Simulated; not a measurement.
BC30: nudged elastic band (part 4 of 4)

Continued. System: BC30 (defect cell, 31 atoms in the cell). Method: DFT PBE+D3(BJ), scalar-relativistic, plane waves, PAW, spin-polarised; cutoff 420 eV, 2×2×2 k-mesh, Gaussian smearing of 0.02 eV, collinear spins. The structure derives from a Materials Project entry. It belongs to a series of runs on one base structure; here: climbing-image band for the jump of B by 1.05 A.

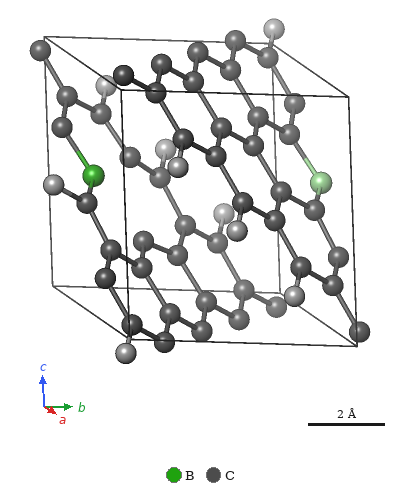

**Figure 1.** The starting structure (ball-and-stick view of the cell of the calculation, seen slightly off an axis; neighbours outside the cell are drawn fainter). An atom can appear more than once, as a periodic image.

**The last band as extended XYZ, continued**
```
31
Lattice="5.6710 0.0000 -3.4027 -2.8677 -4.9298 -3.3595 -2.8677 4.9298 -3.3595" Properties=species:S:1:pos:R:3:forces:R:3 image=2 energy=-7681.73024
B     0.3342    1.8485   -3.3757   -0.0009  -0.0014   0.0000
C    -0.0964   -1.3002   -6.7458   -0.0036  -0.0038   0.0007
C     2.1039    0.0102   -6.7615   -0.0040   0.0012   0.0004
C     0.7472    0.0846   -3.3787   -0.0057  -0.0057   0.0025
C    -1.3999    1.3243   -3.3685   -0.0031  -0.0080  -0.0026
C     2.8591    1.2111   -3.3867   -0.0018  -0.0154   0.0008
C     2.1051   -2.4487   -6.7496   -0.0002  -0.0007  -0.0001
C     0.6927   -2.4492   -3.3802    0.0028  -0.0027  -0.0004
C    -1.4189   -1.1879   -3.3653   -0.0018  -0.0031  -0.0003
C     2.8249   -1.2547   -3.3938   -0.0067  -0.0003  -0.0007
C     4.9573   -0.0037   -3.3952   -0.0019  -0.0032   0.0000
C    -2.2096   -0.0801   -6.7349   -0.0016  -0.0048  -0.0010
C    -1.4372   -3.6776   -3.3577   -0.0008  -0.0003   0.0003
C    -0.0693    1.1871   -6.7548   -0.0005  -0.0007   0.0003
C     2.0723    2.4540   -6.7640    0.0028  -0.0060   0.0005
C    -1.4803    3.7165   -3.3648   -0.0128  -0.0087  -0.0006
C    -0.7993   -2.5567   -6.7428    0.0039   0.0088  -0.0041
C     1.3679   -1.2426   -6.7521    0.0040  -0.0013  -0.0003
C    -2.1028    0.0677   -3.3653    0.0035   0.0038  -0.0007
C     2.1488   -0.0191   -3.3865    0.0129   0.0082  -0.0003
C     1.3995   -3.6864   -6.7495   -0.0026   0.0061   0.0007
C    -2.1299   -2.4195   -3.3561    0.0005   0.0006  -0.0003
C    -0.7620    2.4452   -6.7531    0.0008   0.0003  -0.0001
C     0.0104   -1.1523   -3.3758    0.0016   0.0046   0.0010
C     1.3822    3.7011   -6.7588    0.0019   0.0031   0.0000
C    -5.0241    0.0223   -6.7171    0.0067   0.0004  -0.0005
C    -0.7803   -0.0446   -6.7455    0.0018   0.0033   0.0003
C    -2.8919    1.2168   -6.7306   -0.0028   0.0027   0.0002
C     1.3666    1.2162   -6.7640    0.0002   0.0007  -0.0001
C    -2.1906    2.4863   -3.3648    0.0013   0.0153   0.0002
C    -2.9464   -1.3170   -6.7317    0.0059   0.0068   0.0042
31
Lattice="5.6710 0.0000 -3.4027 -2.8677 -4.9298 -3.3595 -2.8677 4.9298 -3.3595" Properties=species:S:1:pos:R:3:forces:R:3 image=3 energy=-7682.02211
B     0.1931    1.6031   -3.3760   -0.5891  -1.0226  -0.0011
C    -0.0874   -1.2945   -6.7286    0.0605   0.0661   0.0736
C     2.1021    0.0039   -6.7589    0.0176   0.0165   0.0106
C     0.7453    0.0803   -3.4206    0.0194   0.0286  -0.1756
C    -1.4024    1.3208   -3.3264    0.0159   0.0317   0.1764
C     2.8504    1.2106   -3.3834   -0.0177   0.0394   0.0132
C     2.1039   -2.4551   -6.7491    0.0184   0.0148   0.0012
C     0.6881   -2.4539   -3.3808    0.0052   0.0237  -0.0019
C    -1.4207   -1.1910   -3.3637    0.0182   0.0316   0.0069
C     2.8256   -1.2603   -3.3909    0.0275   0.0192   0.0124
C     4.9564   -0.0054   -3.3952    0.0206   0.0348  -0.0002
C    -2.2092   -0.0689   -6.7526    0.0262   0.0881  -0.0767
C    -1.4423   -3.6821   -3.3598    0.0033   0.0231  -0.0086
C    -0.0702    1.1856   -6.7531    0.0199   0.0347   0.0073
C     2.0671    2.4517   -6.7668    0.0030   0.0331  -0.0114
C    -1.4763    3.7087   -3.3696    0.0434   0.0058  -0.0209
C    -0.7587   -2.5439   -6.6734    0.2103   0.1033   0.2909
C     1.3717   -1.2450   -6.7506    0.0428   0.0317   0.0060
C    -2.1138    0.0579   -3.3527   -0.0241  -0.0014   0.0517
C     2.1433   -0.0311   -3.3933    0.0022  -0.0120  -0.0287
C     1.4000   -3.6926   -6.7579    0.0273   0.0163  -0.0354
C    -2.1342   -2.4270   -3.3548    0.0064   0.0103   0.0052
C    -0.7648    2.4393   -6.7546    0.0128   0.0179  -0.0067
C     0.0075   -1.1665   -3.3863    0.0110  -0.0209  -0.0424
C     1.3773    3.6925   -6.7593    0.0045   0.0075  -0.0021
C    -5.0297    0.0197   -6.7101    0.0003   0.0315   0.0283
C    -0.7801   -0.0441   -6.7460    0.0253   0.0450  -0.0023
C    -2.8960    1.2190   -6.7312    0.0060   0.0531  -0.0023
C     1.3631    1.2110   -6.7601    0.0093   0.0201   0.0168
C    -2.1980    2.4754   -3.3602   -0.0099  -0.0047   0.0199
C    -2.9559   -1.2750   -6.8040   -0.0163   0.2335  -0.3041
31
Lattice="5.6710 0.0000 -3.4027 -2.8677 -4.9298 -3.3595 -2.8677 4.9298 -3.3595" Properties=species:S:1:pos:R:3:forces:R:3 image=4 energy=-7682.25118
B     0.0715    1.3920   -3.3793    0.0098  -0.0094  -0.0041
C    -0.0779   -1.2780   -6.6819    0.0015  -0.0004  -0.0007
C     2.0903   -0.0025   -6.7294   -0.0002  -0.0004   0.0001
C     0.7410    0.0255   -3.4304   -0.0005   0.0061   0.0028
C    -1.4469    1.2900   -3.3178   -0.0026   0.0026   0.0028
C     2.8365    1.2176   -3.3556    0.0008   0.0015  -0.0002
C     2.0985   -2.4600   -6.7290    0.0002   0.0004   0.0003
C     0.6885   -2.4675   -3.3998    0.0008  -0.0005  -0.0005
C    -1.4303   -1.2077   -3.3589   -0.0012  -0.0005  -0.0003
C     2.8299   -1.2572   -3.4020    0.0000  -0.0003   0.0000
C     4.9573   -0.0038   -3.3984    0.0001   0.0007   0.0000
C    -2.2000   -0.0516   -6.8022    0.0001   0.0008   0.0008
C    -1.4440   -3.6890   -3.3814    0.0004  -0.0001   0.0002
C    -0.0639    1.1964   -6.7460    0.0001   0.0001  -0.0001
C     2.0681    2.4569   -6.7530    0.0001   0.0006  -0.0001
C    -1.4635    3.7005   -3.4090    0.0003  -0.0009  -0.0009
C    -0.7371   -2.5198   -6.5998   -0.0040  -0.0011  -0.0016
C     1.3712   -1.2449   -6.7147   -0.0006   0.0000   0.0002
C    -2.1416    0.0314   -3.3319   -0.0011  -0.0018   0.0012
C     2.1405   -0.0350   -3.3971   -0.0011   0.0020  -0.0007
C     1.3938   -3.6943   -6.7464   -0.0007  -0.0001   0.0002
C    -2.1421   -2.4408   -3.3528    0.0003   0.0007   0.0001
C    -0.7621    2.4428   -6.7682   -0.0013  -0.0001   0.0004
C    -0.0015   -1.2044   -3.3988    0.0000   0.0000  -0.0003
C     1.3783    3.6937   -6.7604    0.0001  -0.0005  -0.0001
C    -5.0281    0.0135   -6.7292    0.0005   0.0002  -0.0003
C    -0.7728   -0.0310   -6.7444    0.0001  -0.0008   0.0002
C    -2.8959    1.2188   -6.7633   -0.0006  -0.0003  -0.0007
C     1.3651    1.2151   -6.7347    0.0001  -0.0009  -0.0001
C    -2.1994    2.4712   -3.3622   -0.0004   0.0018  -0.0009
C    -2.9462   -1.2428   -6.8913   -0.0008   0.0007   0.0025
```

**Results in brief**

```json
{"quantity": "outcome", "value": "converged"}
{"quantity": "barrier, forward", "value": "0.521 eV"}
{"quantity": "barrier, backward", "value": "0.521 eV"}
{"quantity": "electrons treated", "value": "123"}
{"quantity": "wall time", "value": "3.4 min (CPU time 11 min)"}
{"quantity": "peak memory", "value": "1.7 GiB"}
```

The order of the saddle point was not checked.
